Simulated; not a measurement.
AlN

The calculation's input:

```
crystal:
  lattice:
    - [0.0, 2.1839935596, 2.1839935596]
    - [2.1839935596, 0.0, 2.1839935596]
    - [2.1839935596, 2.1839935596, 0.0]
  atoms:
    - { symbol: Al, position: [0.0, 0.0, 0.0] }
    - { symbol: "N", position: [0.75, 0.75, 0.75] }
basis:
  ecutwfc: 500
kpoints:
  mp_grid: { grid: [10, 10, 10] }
hamiltonian:
  xc: r2scan
scf:
  occupations: { method: gaussian, width: 0.05 }
output:
  forces: true
  stress: true
  eigenvalues: true
  write_density: true
  write_potential: true
  elf: true
  volumetric_format: npy
```

Command:

```sh
dft run input.yaml --threads 1 --pin off --max-ram 2560MiB --backend cpu --events-out ev --progress --plain --runs-dir out
```

Below, planes, directions and counts refer to the conventional cell (a = 4.37 Å, b = 4.37 Å, c = 4.37 Å, α = 90.00°, β = 90.00°, γ = 90.00°).

Space group F-43m; a cell that goes back to a database of computed crystals (as listed there, or changed since), not necessarily the ambient phase.

Theory: DFT r2SCAN, scalar-relativistic, plane waves, PAW.

In a PAW calculation such maps are meaningful between the atoms, not at the nuclei.

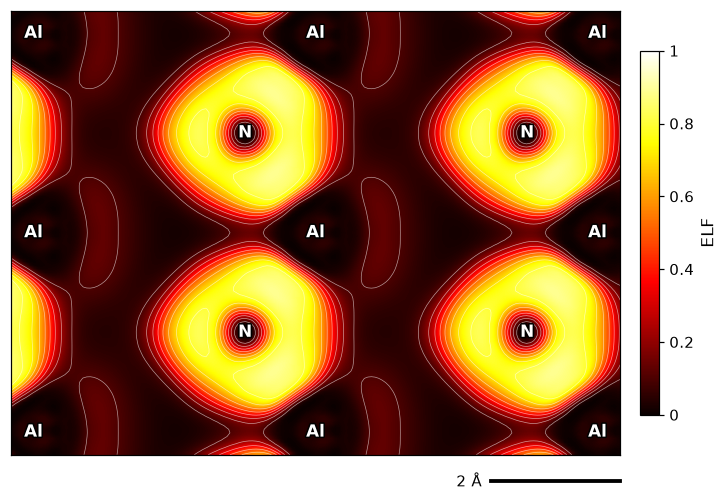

Figure 1. ELF on the (101) plane of the conventional cell.

Question: Describe what can be read from this map.

Answer: The plane passes through Al and N nuclei.
Al–N (1.89 Å): the ELF peaks at about 0.90 in the valence shell of N, 0.8 Å from its nucleus, and is about 0.85 at the midpoint.

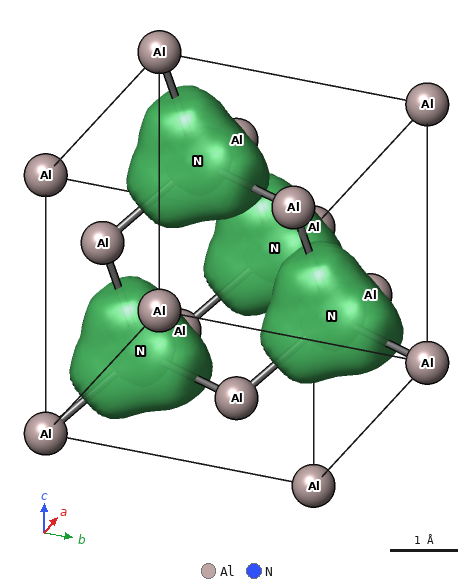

Figure 2. Isosurface of the electron localisation function at 0.75 (green), seen at an oblique angle. Only the valence region is drawn (cores and ρ < 0.01 e/Å³ removed). Sticks mark near contacts.

Question: Describe the localisation domains.

Answer: The ELF exceeds this value in four regions on N in which the atom's valence shell and bonds are merged, counted in one cell of 8 atoms. Any copies at cell faces, edges or corners count once.

Question: Metal or insulator at this level of theory?

Answer: It is gapped, with a Kohn–Sham gap of 3.9 eV on the k-point mesh (the band edges may lie off the mesh, which would make the gap smaller).

Cost: a run of the r2SCAN single point behind this (2 atoms in its input) needed 13 s (wall time) on one thread of AMD EPYC (Zen 3), with a peak memory of 0.35 GiB. The host was shared with other jobs. The program was a development build.
